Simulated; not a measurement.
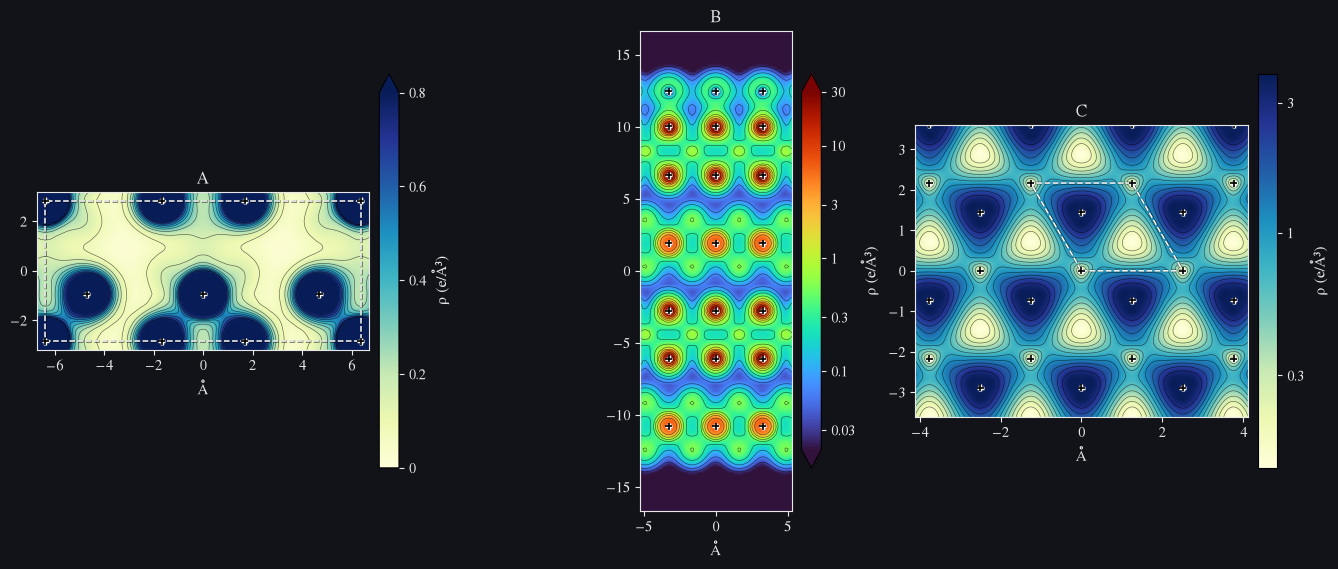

The valence electron density of 3 systems, each on a plane through atoms (crosses mark nuclei in the plane).

Theory: DFT PBE+D3(BJ), scalar-relativistic, plane waves, PAW.

System 1: MoSe2, the (110) plane of the conventional cell. Space group P6₃/mmc; computed without spin polarisation.

System 2: SiMo4Se8 (slab), the (010) plane of the calculation cell, a cut from vacuum to vacuum. The program warned that a starting moment wasn't kept; spin-polarised.

```cif
data_structure
_symmetry_space_group_name_H-M 'P 1'
_symmetry_Int_Tables_number 1
_cell_length_a 3.2762
_cell_length_b 3.2762
_cell_length_c 41.4467
_cell_angle_alpha 90.000
_cell_angle_beta 90.000
_cell_angle_gamma 120.000
_cell_volume 385.27
loop_
_atom_site_label
_atom_site_type_symbol
_atom_site_fract_x
_atom_site_fract_y
_atom_site_fract_z
_atom_site_occupancy
Se1 Se 0.33333 0.66667 0.20508 1
Mo1 Mo 0.66667 0.33333 0.24548 1
Se2 Se 0.33333 0.66667 0.28589 1
Se3 Se 0.66667 0.33333 0.35867 1
Mo2 Mo 0.33333 0.66667 0.39908 1
Se4 Se 0.66667 0.33333 0.43948 1
Se5 Se 0.33333 0.66667 0.51185 1
Mo3 Mo 0.66667 0.33333 0.55226 1
Se6 Se 0.33333 0.66667 0.59267 1
Se7 Se 0.66667 0.33333 0.66603 1
Mo4 Mo 0.33333 0.66667 0.70654 1
Se8 Se 0.66667 0.33333 0.74765 1
Si1 Si 0.66667 0.33333 0.80684 1
```

System 3: BN, the (001) plane of the conventional cell. Space group R3m; a cell that goes back to a database of computed crystals (as listed there, or changed since), not necessarily the ambient phase.

```
B N
1.0
     2.50611    0.00000    0.00000
    -1.25306    2.17036    0.00000
     0.00000    0.00000    9.88465
B N
3 3
Direct
  0.66667 0.33333 0.33303
  0.33333 0.66667 0.66636
  0.00000 0.00000 0.99970
  0.00000 0.00000 0.33274
  0.66667 0.33333 0.66607
  0.33333 0.66667 0.99940
```

Match each panel to its system.

Panel A is system 1, MoSe2: the plane holds Mo and Se. Mo–Se (2.53 Å): the density is about 0.53 e/Å³ at the midpoint. Panel B is system 2, SiMo4Se8: the plane holds Mo, Se and Si. Si–Se (2.45 Å): the density is about 0.5 e/Å³ at the midpoint. Panel C is system 3, BN: the plane holds B and N. B–N (1.45 Å): the density is about 1.8 e/Å³ at the midpoint.

Wall times: PBE+D3(BJ) cell relaxation (2 runs, 2 to 6 atoms), 17 to 18 s each on 2 threads; PBE+D3(BJ) relaxation (13 atoms), 3.1 min on 4 threads. They ran on Arm Neoverse V2 or Intel Xeon 6975P-C (Granite Rapids). Launch command of the longest: `dft run input.yaml --threads 4 --pin off --max-ram 10240MiB --backend cpu --events-out ev --progress --plain --runs-dir out`. This isn't a like-for-like benchmark. The hosts were shared, so the times are rough. The program was a development build.
